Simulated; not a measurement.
# Calculations on Na15CoCl16

Part 1: Relaxation

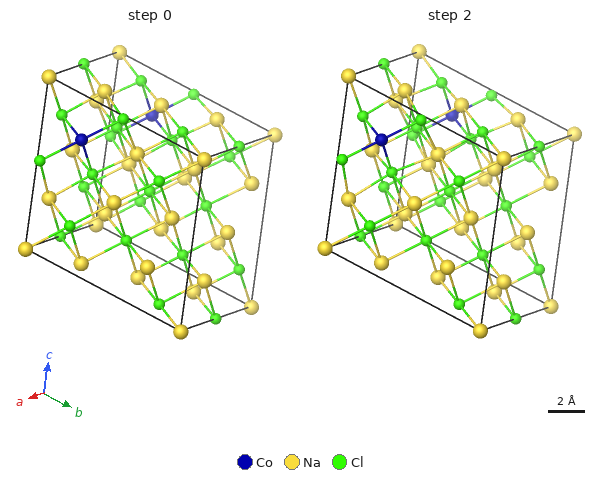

The structure of a defect cell of composition Na15CoCl16 (cell charge +1) before (left) and after (right) a relaxation, at one scale.

Style: ball-and-stick. Shown: the cell of the calculation, slightly off an axis.

Case: Co on a Na site (a), charge +1, atoms relaxed at the host's cell.

Theory: DFT PBE, scalar-relativistic, plane waves, PAW. (plane-wave cutoff 420 eV; k-point mesh 2 × 2 × 2; occupations gaussian; smearing width 0.01 eV; mesh shifted by (0.5, 0.5, 0.5); collinear spin; atoms relaxed in a fixed cell; force threshold 0.025 eV/Å; at most 45 steps)

What changed between the two?

Answer. Over 1 accepted move (2 points after the start) the energy falls by 0.373 eV per cell of the calculation. Largest force component: 0.64 eV/Å at the start, 0.019 eV/Å at the end. 1 step only repeated the SCF at the same geometry. The largest moves, 0.14 Å, are those of Cl atoms. Largest moves by element: Cl 0.14 Å, Na 0.06 Å. Co stays in place. The cell doesn't change. Some distances before and after: Cl–Na 3.041 → 3.184 Å, Cl–Co 2.652 → 2.509 Å, Cl–Na 2.810 → 2.868 Å, Cl–Na 2.887 → 2.845 Å. Among the angles between lasting bonds that change: Cl–Na–Cl 83.7° → 76.4°, Na–Cl–Na 173.7° → 166.4°, Cl–Na–Cl 177.7° → 173.2°. The run took 59 s on 4 threads of Arm Neoverse V1 (shared host), peak memory 2.4 GiB.

Limits of the set-up: the cell is charged, on a uniform background, and energies carry no finite-size correction.

Part 2: Relaxation

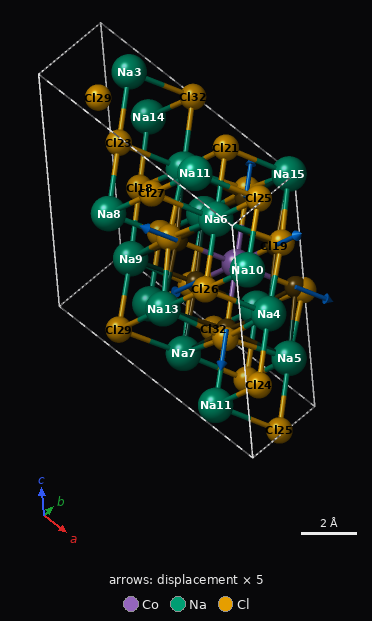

A relaxation of a defect cell of composition Na$_{15}$CoCl$_{16}$ (cell charge −1). The starting structure is drawn faded, the final one solid; blue arrows show the displacements, magnified 5 times.

Style: ball-and-stick. Shown: the cell of the calculation (origin shifted), slightly off an axis.

Case: Co on a Na site (a), charge -1, atoms relaxed at the host's cell.

Method: DFT PBE, scalar-relativistic, plane waves, PAW. (plane-wave cutoff 420 eV; k-point mesh 2 × 2 × 2; occupations gaussian; smearing width 0.01 eV; mesh shifted by (0.5, 0.5, 0.5); collinear spin; atoms relaxed in a fixed cell; force threshold 0.025 eV/Å; at most 45 steps)

Atoms of which element are displaced furthest, and by how much?

Answer. Chlorine: up to 0.33 Å, against 0.00 Å for sodium.

What did the optimiser do to the structure, and how much energy did it gain?

Answer. The energy falls by 0.115 eV per cell of the calculation in 6 accepted moves (8 points after the start). The largest force component goes from 0.076 to 0.021 eV/Å. The line search rejected the trial steps at points 6, 7 of the run, counted from 0. The forces were under the threshold at step 2, but the run went on from there. The largest moves, 0.33 Å, are those of Cl atoms. Na and Co stay in place. The cell doesn't change. Some distances before and after: Cl–Co 2.652 → 2.987 Å, Cl–Na 3.041 → 2.706 Å, Cl–Na 2.810 → 2.814 Å. Bond angles that change, for instance: Cl–Na–Cl 83.7° → 97.3°, Cl–Na–Cl 93.9° → 87.1°, Na–Cl–Na 86.9° → 93.6°. The run took 3 min on 4 threads of Arm Neoverse V1 (shared host), peak memory 2.4 GiB.

Limits of the set-up: the cell is charged, on a uniform background, and energies carry no finite-size correction.

Part 3: Defect

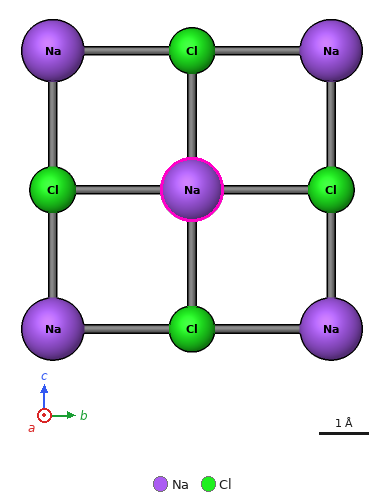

Perfect NaCl. A ball-and-stick model of the atoms within 4.6 Å of one point, in a slice 4.2 Å thick across the line of sight, seen along the a axis.

Theory: DFT PBE, scalar-relativistic, plane waves, PAW. (plane-wave cutoff 420 eV; k-point mesh 2 × 2 × 2; occupations gaussian; smearing width 0.01 eV; mesh shifted by (0.5, 0.5, 0.5); collinear spin) The cell is small and the k-mesh coarse, so the numbers are rough. A uniform background neutralises the charged cell. The axes drawn are those of the host's conventional cell.

A sodium atom is replaced by cobalt at the ringed place, in charge state −1. The supercell has 32 sites, and the atoms are relaxed at the host's cell.

Q: How do the neighbours respond?

A: In the host the Na atom has 6 Cl at 2.85 Å; the Co atom ends with 6 Cl at 2.99 Å. Of the host's atoms, a chlorine atom moves furthest from its site, by 0.14 Å. The cell's net moment is 3.00 μB.

The relaxed defect, seen from the same direction:

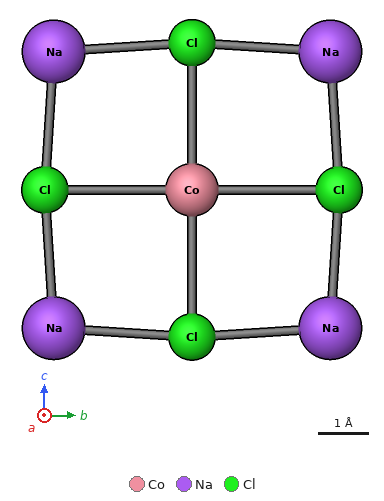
